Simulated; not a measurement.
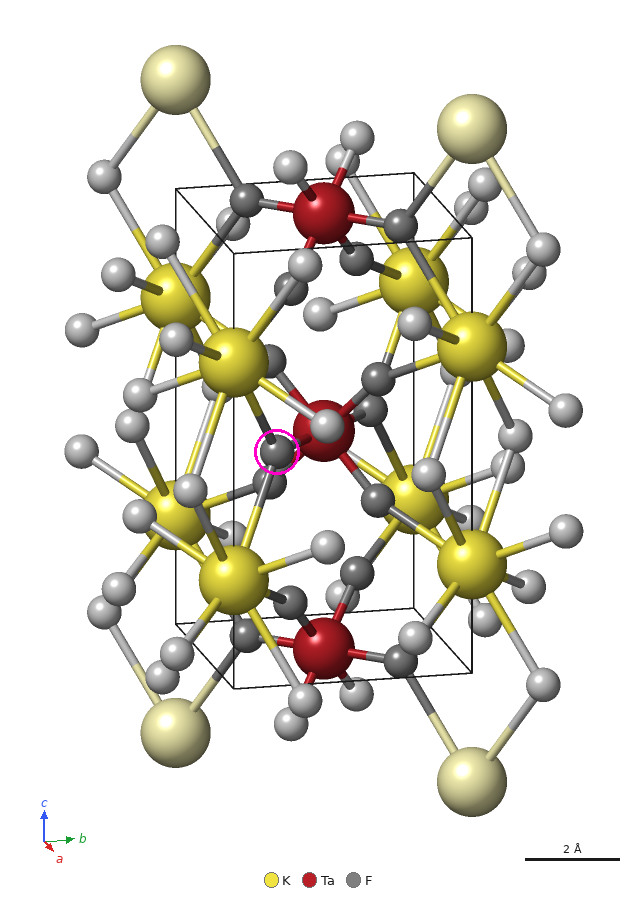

View slightly off an axis, drawn as a ball-and-stick model. The unit cell is drawn as a box. Atoms of adjacent cells appear where they bond to atoms in the box, in fainter colours.

Cell dimensions are a = 5.23 Å, b = 5.23 Å, c = 9.65 Å, α = 90.00°, β = 90.00°, γ = 90.00°.

The composition is KTaF6.

> What is K bonded to?

Eight F at about 2.6 to 3.0 Å.

> What element is marked by the ring, and how is it coordinated?

It is a fluorine atom, bonded to two K and one Ta (about 3.0 Å to K, 1.9 Å to Ta).

> Describe the coordination of Ta.

Each Ta has six F in an octahedral arrangement at about 1.9 Å.

> In how many dimensions do the bonds extend?

With all bonds counted the structure is a three-dimensional framework. Leaving out the bonds to K, what remains is separate TaF6 groups.

The model was built from a structure listed in the Materials Project. Earlier steps of the study may have refined or changed the cell and positions. It was run through an electronic-structure code as a DFT input.

The run behind this (16 atoms in its input) took 46 s of wall time on one thread of Arm Neoverse V2. Command: `dft run input.yaml --threads 1 --pin off --max-ram 2560MiB --backend cpu --events-out ev --progress --plain --runs-dir out`. The host was shared, so the time is rough. The program was a development build.
